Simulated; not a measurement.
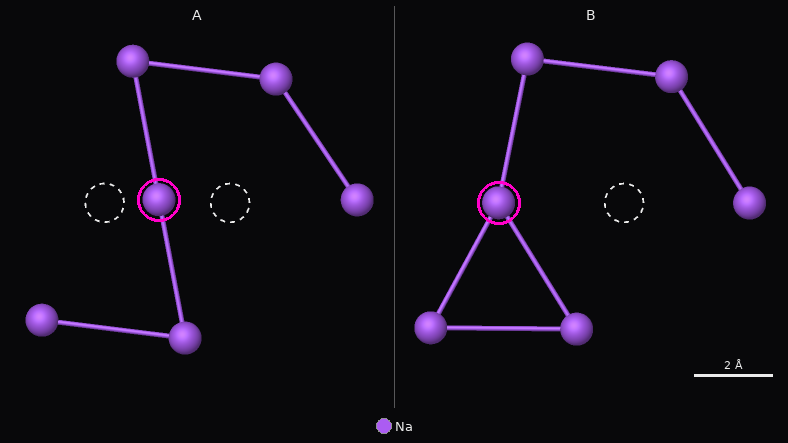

A vacancy jump of sodium in Na (Im-3m phase), in a neutral cell with 23 atoms, whose images lie 10.3 Å apart. One frame is the relaxed vacancy; in the other the neighbouring Na atom (ringed) was set half-way along its jump of 3.63 Å and all atoms were relaxed in the symmetry of that start. Dashed circles mark empty sites. The picture is a ball-and-stick view of the slice 3.8 Å thick through the jump, out to 5.0 Å from its middle, seen across the jump.

Method: DFT PBE, scalar-relativistic, plane waves, PAW. (plane-wave cutoff 420 eV; k-point mesh 4 × 4 × 4; occupations gaussian; smearing width 0.1 eV; no spin polarisation; atoms relaxed in a fixed cell; force threshold 0.02 eV/Å).

**What does the half-way point cost?**

Frame A is the half-way start after relaxation. It lies 0.05 eV above the relaxed vacancy. The atom stays half-way, on the straight line. The symmetry of the start was kept and can hold it there, so for a path with one hump at the middle this is the barrier or an upper bound to it. There it has 6 Na as nearest neighbours, the closest at 3.54 Å. Both cells are metallic on the mesh.

Of two of the runs behind this (PBE relaxation; inputs of 23 atoms), the shorter needed 5.9 min of wall time and the longer 6.1 min, on 4 threads of Arm Neoverse V1. Launch command: `dft run input.yaml --threads 4 --pin off --max-ram 9216MiB --backend cpu --events-out ev --progress --plain --runs-dir out`. The hosts were shared, so the times are rough. The program was a development build.
